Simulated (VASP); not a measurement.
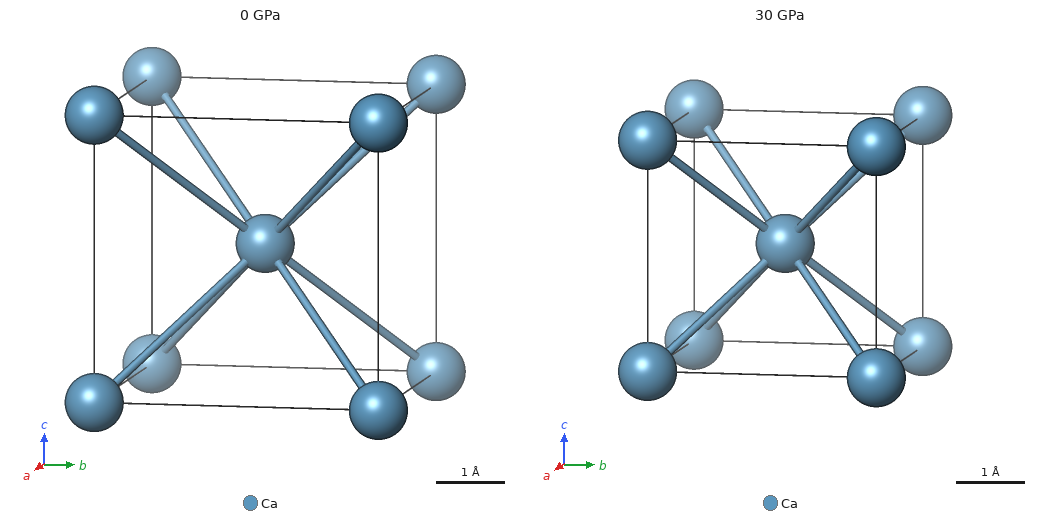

Ca, body-centred cubic (W type), space group Im-3m (No. 229), relaxed (cell and atoms) under a series of hydrostatic pressures; the conventional cell is drawn at the lowest and the highest, to one scale (sticks follow a distance rule). The start was a measured structure from the Crystallography Open Database. This isn't the form of Ca at room conditions, which is fcc.

Alike in all runs: VASP 6.6.1; functional PBEsol; VASP's PAW PBE potentials, release 64 (Ca_sv); cutoff 600 eV; k mesh 8 × 8 × 8 on the run's cell of 1 atom; occupations fermi-dirac, width 0.05 eV; no spin polarisation; no spin-orbit coupling.

| pressure (GPa) | volume (Å³/atom) | a (Å) |
| --- | --- | --- |
| 0.0 | 40.463 | 4.325 |
| 2.0 | ? | ? |
| 5.0 | 32.773 | 4.032 |
| 10.0 | 28.811 | 3.862 |
| 20.0 | 23.875 | 3.628 |
| 29.9 | 21.081 | 3.480 |

Question: What equation of state do the given rows imply, and what volume does it predict for the missing row?

Answer: The fit gives V0 = 40.67 Å³/atom, B0 = 16 GPa and B0′ = 3.4, which puts the volume at 2.0 GPa at 36.63 Å³/atom. The run gave volume 36.461 Å³/atom; a 4.178 Å.

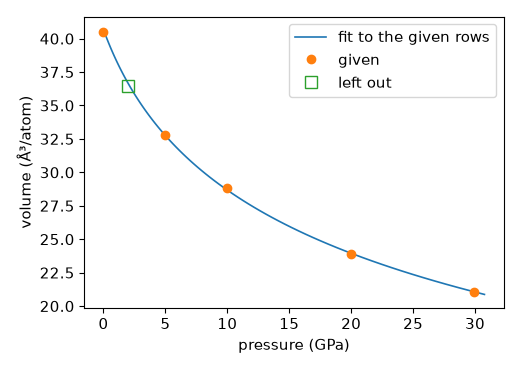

Volume against pressure, with the fit. The structure was kept in its own symmetry, so a change to another phase within this range wouldn't be seen.

Caveat: the PAW data sets were made with another functional, which shifts forces and pressure a little.

Time and hardware: 5 timed runs behind this (PBEsol cell relaxation) took 19 to 41 s of wall time each (median 30 s), on one MPI rank of Intel Xeon 6975P-C (Granite Rapids). Launch command: `mpirun -np 1 vasp_std > vasp.out`. The hosts were shared with other jobs.
